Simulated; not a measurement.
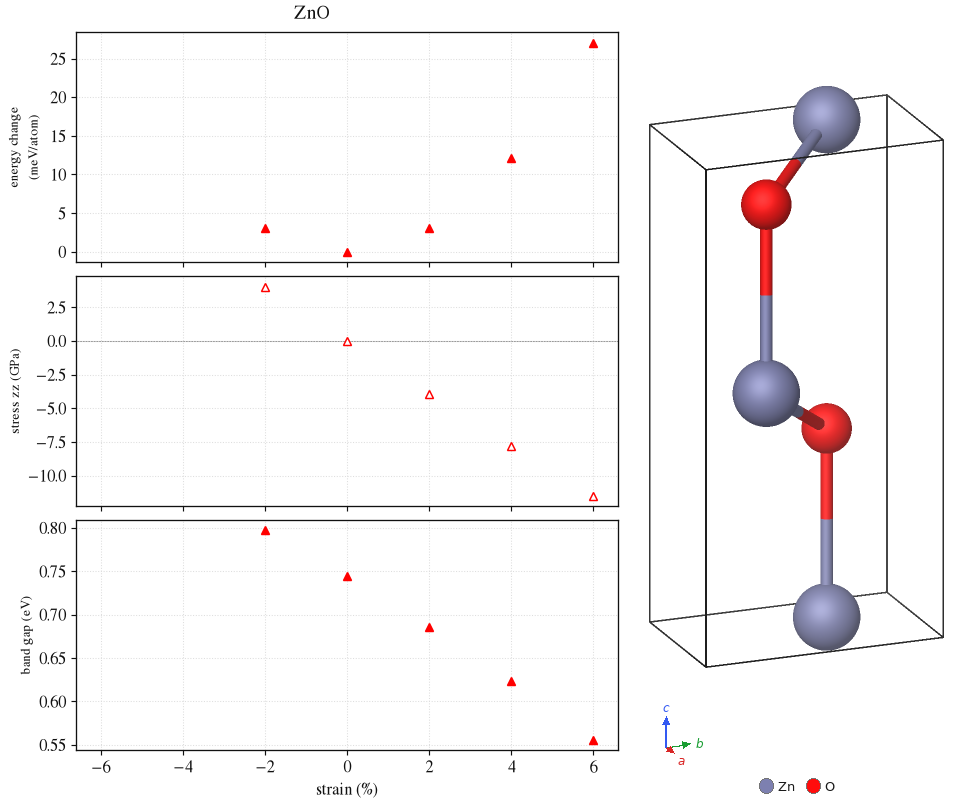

The picture above shows the energy change, stress zz and band gap against strain for ZnO, space group P6_3mc (No. 186). The cell is drawn beside the plot.

Cell as given: a = 3.279 Å, b = 3.279 Å, c = 5.293 Å, α = 90.00°, β = 90.00°, γ = 120.00°; 4 atoms.

How it was computed, with an electronic-structure code: energy, stress and cell of a relaxed crystal along a series of strains, atoms and what the cell freedom names relaxed within the symmetry; stress is positive in compression; plane waves with PAW datasets, Γ-centred k mesh; energies extrapolated to zero smearing. Level: PBE, no spin polarisation.

- wave cutoff: 420 eV
- k mesh: 12×12×6
- occupations: Gaussian
- smearing width: 0.02 eV
- strain kind: stretch along c with a and b held
- cell freedom: cell held, only c stretched

The points at strain −6 % and −4 % are left out of the plot. What values does the calculation give there?

```tsv
strain (%)	energy change (meV/atom)	stress zz (GPa)	band gap (eV)
-6	27.57	11.76	0.897
-4	12.35	7.97	0.848
```

Keep in mind: a crossing between the sampled k points may be missed.

Wall-clock times with 4 atoms in the input: PBE single point, 8.1 s on one thread of Arm Neoverse V1; PBE relaxation (6 runs), 27 to 34 s each on one thread of Arm Neoverse V2. The times give a sense of scale, and aren't a controlled comparison. The hosts were shared, and the program was a development build.
